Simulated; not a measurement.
Consider ZnS.

Input

```
crystal:
  lattice:
    - [0.0, 2.6936828773, 2.6936828773]
    - [2.6936828773, 0.0, 2.6936828773]
    - [2.6936828773, 2.6936828773, 0.0]
  atoms:
    - { symbol: Zn, position: [0.0, 0.0, 0.0] }
    - { symbol: S, position: [0.25, 0.25, 0.25] }
basis:
  ecutwfc: 420
kpoints:
  mp_grid: { grid: [8, 8, 8] }
hamiltonian:
  xc: pbesol
scf:
  occupations: { method: gaussian, width: 0.02 }
output:
  forces: true
  stress: true
  eigenvalues: true
  write_density: true
  write_potential: true
  elf: true
  volumetric_format: npy
relax:
  adjacent_minimum: "off"
  f_tol: 0.005
  max_steps: 80
  cell: { stress_tol: 0.05 }
```

Run with:

```sh
dft run input.yaml --threads 8 --pin off --max-ram 16384MiB --backend cpu --events-out ev --progress --plain --runs-dir out
```

Below, planes, directions and counts refer to the conventional cell (a = 5.36 Å, b = 5.36 Å, c = 5.36 Å, α = 90.00°, β = 90.00°, γ = 90.00°).

The fields are those of the run's last geometry, not of the input's.

Space group F-43m; a cell that goes back to a database of computed crystals (as listed there, or changed since), not necessarily the ambient phase.

Computed with DFT PBEsol, scalar-relativistic, plane waves, PAW.

What can the converged valence pseudo-density and electron localisation function tell about the bonding?

Answer. Zn–S (2.32 Å): ρ is about 0.53 e/Å³ halfway; the ELF peaks at about 0.90 in the valence shell of S, 0.8 Å from its nucleus, and is about 0.55 at the midpoint.

Metal or insulator at this level of theory?

Answer. It is gapped, with a Kohn–Sham gap of 2.1 eV at the computed k-points (the band edges may lie off the mesh, which would make the gap smaller).

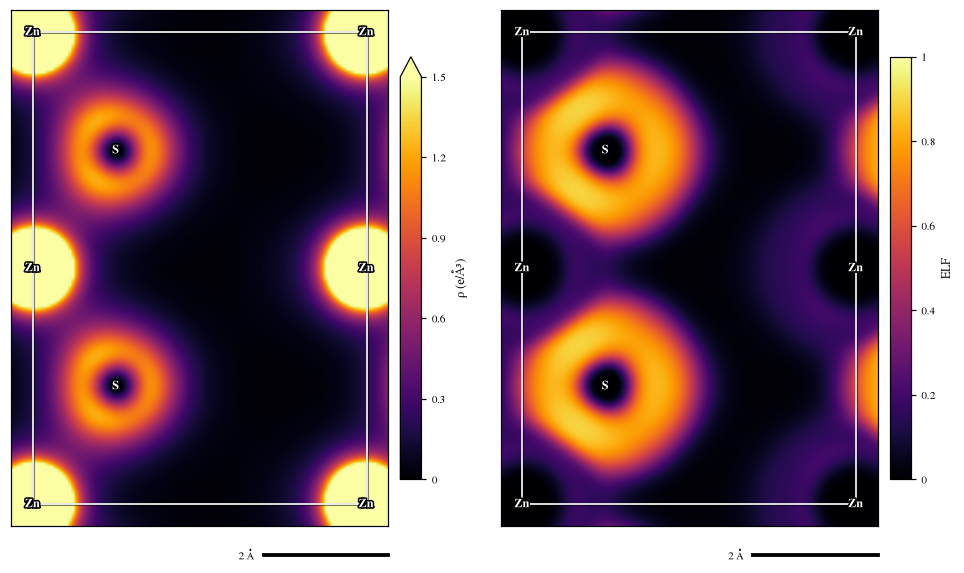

Computed valence pseudo-density and electron localisation function on the (101) plane of the conventional cell, in this order. 

The density is the valence pseudo-density of a PAW calculation; it isn't the true density close to the nuclei.

Time and hardware: the PBEsol cell relaxation behind this (2 atoms in its input) took 1.3 s on 8 threads of Arm Neoverse V2, with a peak memory of 0.38 GiB. The host was shared, and the program was a development build.
